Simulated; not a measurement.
# Fermi surface of YHg in space group Pm-3m

```
CELL_PARAMETERS angstrom
3.68000 0.00000 0.00000
0.00000 3.68000 0.00000
0.00000 0.00000 3.68000
ATOMIC_POSITIONS crystal
Y 0.50000 0.50000 0.50000
Hg 0.00000 0.00000 0.00000
```

Method: DFT PBEsol, scalar-relativistic, plane waves, PAW; levels and slopes on a dense k mesh at the converged density. No spin polarisation. Mesh 32×32×32, interpolated with the band slopes. Cell and positions as given, without relaxation.

## 1. The sheets

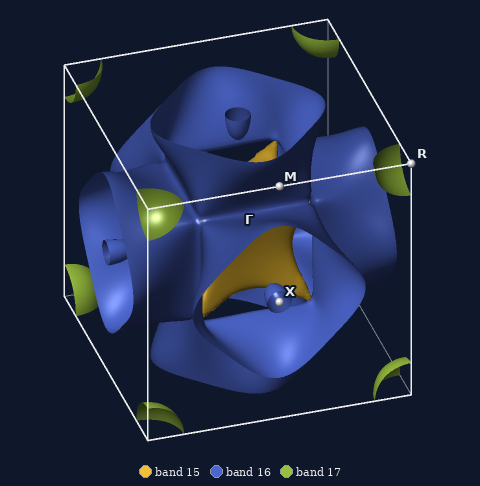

Computed Fermi surface of this crystal. Each colour is one band. The brighter face of a sheet looks towards empty states.

Q: What does each sheet look like, and where are the electron and hole pockets?

A: Three bands cross the Fermi level; this is a three-dimensional metal.

Band 15: one hole pocket centred at Γ (4.0 % of the zone).
Band 16: three electron pockets centred at X (each 0.10 % of the zone), only 30 meV deep and a sheet that is open in all directions, neither an electron nor a hole pocket (the band is filled at R, M and X and empty at Γ).
Band 17: one electron pocket centred at R (1.1 % of the zone).
A pocket cut by a face of the zone is counted once with the part on the opposite face.
The shape of the surface of band 16 changes its kind within 0.05 eV of this level, so small parts may appear, vanish, join or separate.

Q: How large are the density of states and the plasma frequency?

A: The density of states at the Fermi level is 2.0 states/eV per primitive cell. The intraband plasma frequency is 4.4 eV in all directions.

## 2. Weight on the atoms

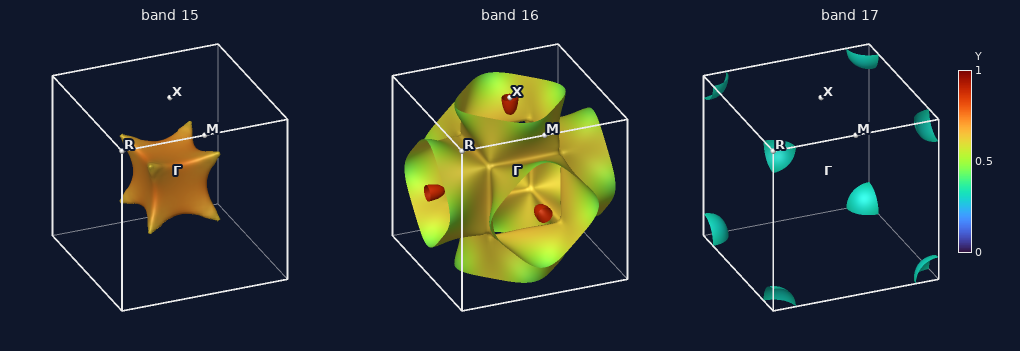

Fermi surface of this crystal, coloured by the weight of the states on Y (Voronoi cells).

Q: How much Y character do the sheets have, and what else?

A: Band 15: Y (69 %) and Hg (31 %). Band 16: Y (65 %) and Hg (35 %). Band 17: Hg (68 %) and Y (32 %).

## 3. Cuts and bands

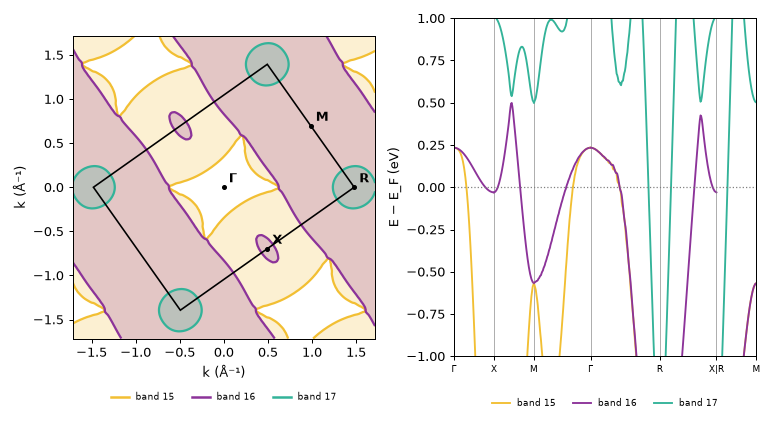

This crystal: cut through the Fermi surface in the plane through Γ, R and M, filled states shaded, and the bands that cross the Fermi level.

Q: For each band, read its level at the labelled points (eV from the Fermi level).

A:
```json
{"band": "band 15", "Γ": "+0.23", "R": "below", "M": "−0.57", "X": "below"}
{"band": "band 16", "Γ": "+0.23", "R": "below", "M": "−0.57", "X": "−0.03"}
{"band": "band 17", "Γ": "above", "R": "below", "M": "+0.50", "X": "above"}
```

Negative values are filled states; "above" and "below" lie outside the plotted window.

## 4. Quantum oscillations

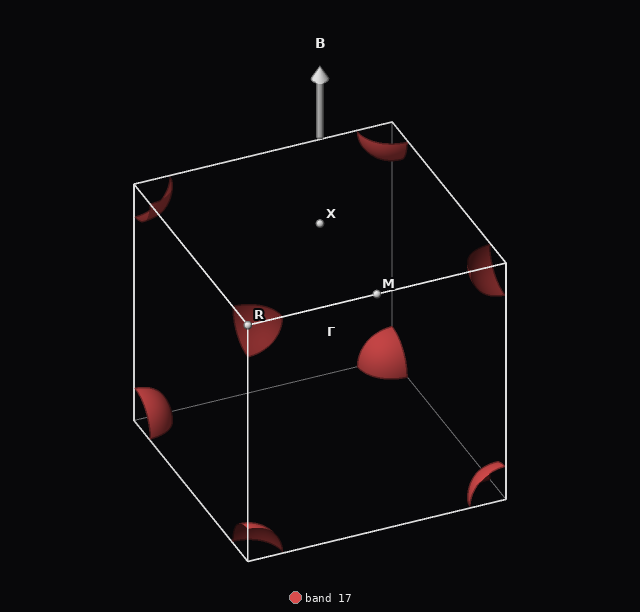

A band of this crystal with a closed pocket at the Fermi level (other bands may have more); the arrow B points along ⟨100⟩. One band is drawn. The brighter face of a sheet looks towards empty states. Conventional cell: a = 3.68 Å, b = 3.68 Å, c = 3.68 Å, α = 90.00°, β = 90.00°, γ = 90.00°.

Q: Estimate the largest cross-section normal to ⟨100⟩, and the quantum-oscillation frequency for a field along ⟨100⟩, of the pocket of band 17 at R.

A: The electron pocket of band 17 at R: about 0.17 Å⁻², so F = ħA/2πe ≈ 1.8 kT; it holds 0.023 electrons per cell.

Spin-orbit coupling is left out; with Y and Hg it can split, shift or remove sheets. Necks and pockets thinner than about two mesh steps aren't resolved, so separate pockets may in truth be joined.

The run (self-consistency and the dense mesh) took 35 s on 1 thread of Arm Neoverse V2 (shared host), peak memory 0.71 GiB.
